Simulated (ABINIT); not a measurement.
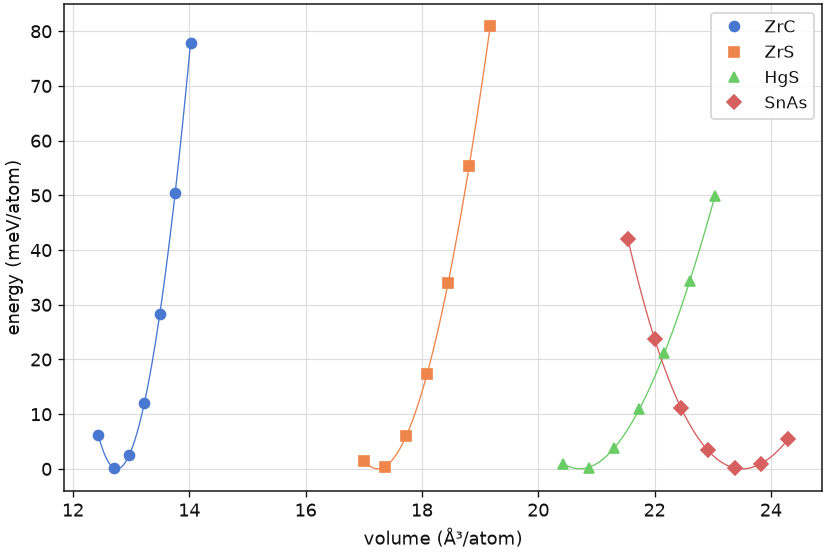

The picture above shows the energy against volume, with one curve for each compound, for HgS, SnAs, ZrC and ZrS (all in space group Fm-3m (No. 225)).

Method: plane-wave DFT, no spin polarisation; energies at scaled volumes of the given cell, shape and fractions fixed, counted from the fit's minimum, third-order Birch-Murnaghan fit (ABINIT 10.8.3). Level: PBE with D3(BJ).

- occupations: Fermi–Dirac
- smearing width: 0.05 eV
- potentials: JTH PAW PBE v2.0

Settings that differ: ZrC: wave cutoff 544 eV, k mesh 10×10×10; ZrS: wave cutoff 544 eV, k mesh 9×9×9; HgS: wave cutoff 544 eV, k mesh 8×8×8; SnAs: wave cutoff 408 eV, k mesh 8×8×8.

Give the values behind the plot as a table.

ZrC:
```
volume (Å³/atom)  energy (meV/atom)
           12.43               6.16
           12.70               0.22
           12.96               2.44
           13.23              11.95
           13.49              28.37
           13.76              50.42
           14.02              77.88
```

ZrS:
```
volume (Å³/atom)  energy (meV/atom)
           17.00               1.50
           17.36               0.40
           17.73               5.92
           18.09              17.32
           18.45              33.99
           18.81              55.31
           19.17              80.87
```

HgS:
```
volume (Å³/atom)  energy (meV/atom)
           20.43               0.94
           20.87               0.24
           21.30               3.75
           21.74              10.87
           22.17              21.17
           22.60              34.33
           23.04              49.95
```

SnAs:
```
volume (Å³/atom)  energy (meV/atom)
           21.54              41.97
           22.00              23.68
           22.46              11.05
           22.92               3.37
           23.38               0.15
           23.84               0.96
           24.29               5.38
```

Limits of the calculation: pressures at fixed basis lie under the slope of the energies; spin-orbit coupling left out, heavy elements (HgS); the cutoff is too low for a sound stress, which is left out (SnAs).

Time and hardware: 4 timed runs behind this (PBE+D3(BJ) equation of state; inputs of 2 atoms) took 74 s to 2.3 min of wall time each, on one thread of Arm Neoverse V1 or Arm Neoverse V2. Launch command: `abinit run.abi > log 2>&1`. The hosts were shared, so the times are rough.
